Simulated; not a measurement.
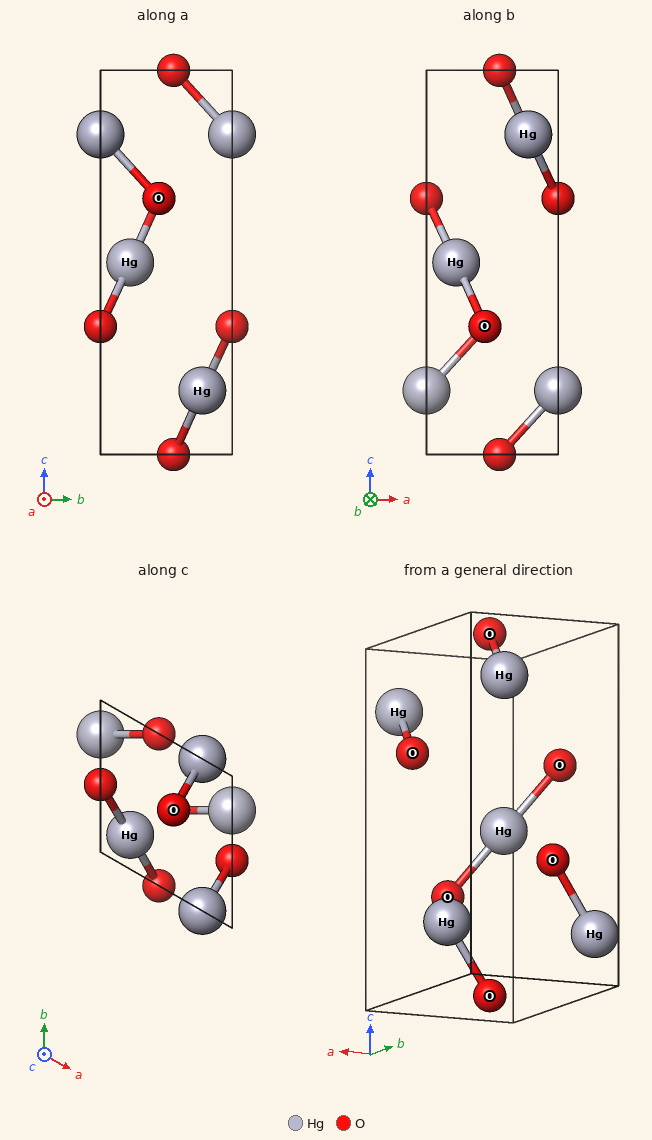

The crystal in a ball-and-stick representation, seen along the a axis, along the b axis, along the c axis and from a general direction. One conventional unit cell is outlined, and atoms on its boundary appear in each equivalent place.

The cell is given by a = 3.57 Å, b = 3.57 Å, c = 9.02 Å, α = 90.00°, β = 90.00°, γ = 120.00°.

Contacts drawn as bonds: Hg–O up to 2.56 Å (cut-off distances).

**What is the formula unit?**

HgO. The cell holds 3 Hg, 3 O, counting shared atoms by their share.

**Identify the space group.**

P3_121 (No. 152), with Hg on 3b and O on 3a.

**Describe the environment of the Hg atoms.**

Each Hg has two O in a linear arrangement at about 2.0 Å.

**Is the bonded network molecular, chain-like, layered or three-dimensional?**

The bonds build HgO chains along [001].

The initial geometry was a structure listed in the Materials Project. The cell was then strained or its atoms displaced on purpose. It was run through an electronic-structure code as a DFT input.

Timing: the r2SCAN single point behind this (6 atoms in its input) took 20 s on 4 threads of Arm Neoverse V1, with a peak memory of 0.71 GiB. The host was shared with other jobs. The program was a development build.
